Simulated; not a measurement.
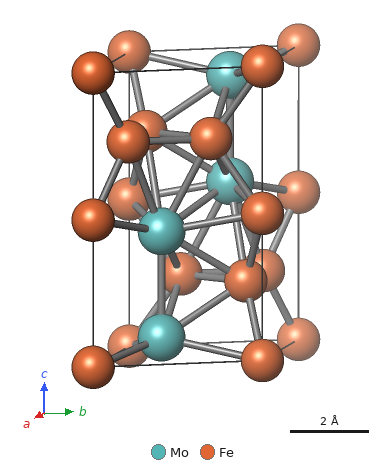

Ball-and-stick representation of a periodic structure, projected slightly off an axis. The wireframe shows the conventional unit cell. Cell: a = 4.62 Å, b = 4.62 Å, c = 7.68 Å, α = 90.00°, β = 90.00°, γ = 120.00°.

The structure is an entry, possibly a prediction, of the Crystallography Open Database, scaled to 97.8 % of the listed volume; no relaxation was done. It was run through an electronic-structure code as a DFT input.

Question: What can be read from this drawing?

Answer: The solid is Fe$_{2}$Mo. Space group: P6_3/mmc (No. 194). Lattice: primitive hexagonal. Cell content 8 Fe, 4 Mo; Z = 4. About every Mo there are twelve Fe and four Mo (about 2.7 to 2.8 Å to Fe, 2.8 to 2.9 Å to Mo). Each Fe atom is coordinated by six Mo and six Fe (about 2.7 to 2.8 Å to Mo, 2.3 to 2.4 Å to Fe). The bonds build a three-dimensional framework.

Calculation details: DFT, PAW plane waves, r2SCAN, spin-orbit; plane-wave cutoff 500 eV, a 7×7×4 mesh of k-points, Fermi-Dirac smearing of 0.1 eV, no moments seeded, so the run stays non-magnetic, spinor wavefunctions.

Question: What is the electronic character?

Answer: A metal: bands cross the Fermi level.

Question: How charged are the atoms, by the Bader scheme?

Answer: Fe -0.26 e; Mo +0.52 e.

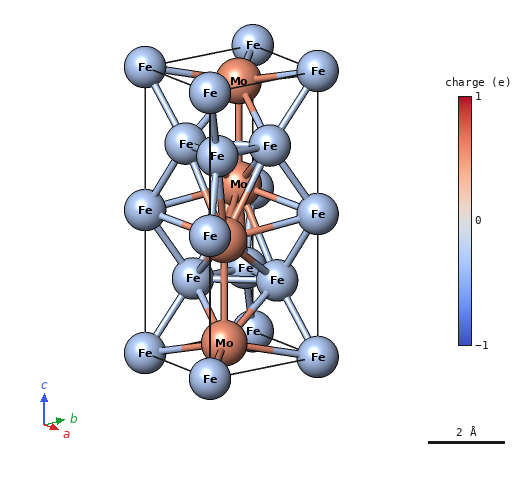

The atoms coloured by those charges. The run's cell of 12 atoms is drawn.

Question: Is the structure in equilibrium?

Answer: No. The largest force is 0.11 eV/Å, on Fe. The pressure is -2.1 GPa, so the cell would contract. The stress isn't hydrostatic: its largest component is 6.1 GPa in size.

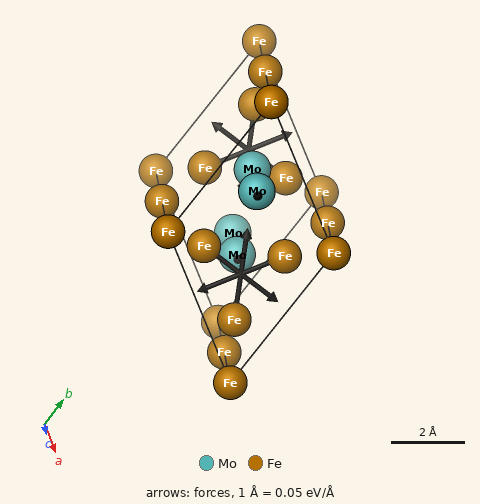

The forces as arrows. The run's cell of 12 atoms is drawn.

Time and hardware: the run behind this (12 atoms in its input) needed 5.6 min of wall time on 4 threads (processor not recorded). The program was a development build.
